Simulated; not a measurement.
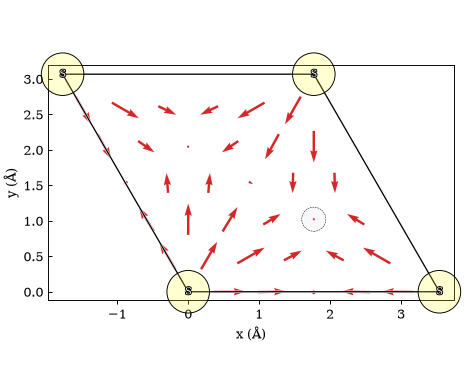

N₂ on a two-dimensional sheet of PtS₂ (1T type) (3 atoms of substrate and one adsorbate in a 1 × 1 cell). 
- N2 is moved over the surface cell at a fixed height above a rigid substrate; the origin of the map has the adsorbate above S3; the height is held at 2.90 Å.
- Places are given modulo a cell vector. The map is drawn in real space over the plane of the surface.
- The grid has 6 × 6 points; 10 points were computed and 26 follow by symmetry.
- With one adsorbate in each 1 × 1 cell, its nearest image is 3.5 Å away, so neighbouring adsorbates interact. At a fixed height the lowest place need not be the adsorption site.
- The calculation used DFT PBE+D3(BJ), scalar-relativistic, plane waves, PAW. Settings: cutoff 420 eV, k-mesh 9×9×1, gaussian smearing 0.05 eV, no spin polarisation.

The picture shows arrows along the force (downhill), their lengths compressed, labelled circles for the atoms of the top layer and small ones for the second layer, the outline of one cell of the plane.

Q: The arrows alone are given. Where are the wells?

A: The arrows converge at a threefold hollow over a second-layer Pt atom, (4/6, 2/6) of the cell vectors; a threefold hollow over a third-layer S atom, (2/6, 4/6) of the cell vectors (4.2 meV up) (read from the interpolated surface).

The energy map of the same scan:

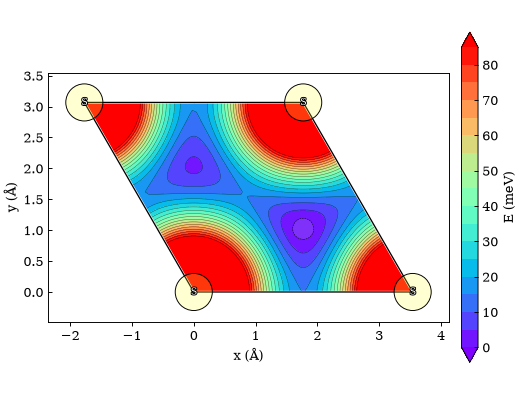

Energies are in meV, from the lowest grid point; between grid points the surface is interpolated.

PAW datasets: the set soft_1.

Cost: the run behind this (5 atoms in its input) needed 3.2 min on one thread of Arm Neoverse V2. The command was `dft run input.yaml --threads 1 --pin off --max-ram 3072MiB --backend cpu --events-out ev --progress --plain --runs-dir out`. The host was shared with other jobs. The program was a development build.
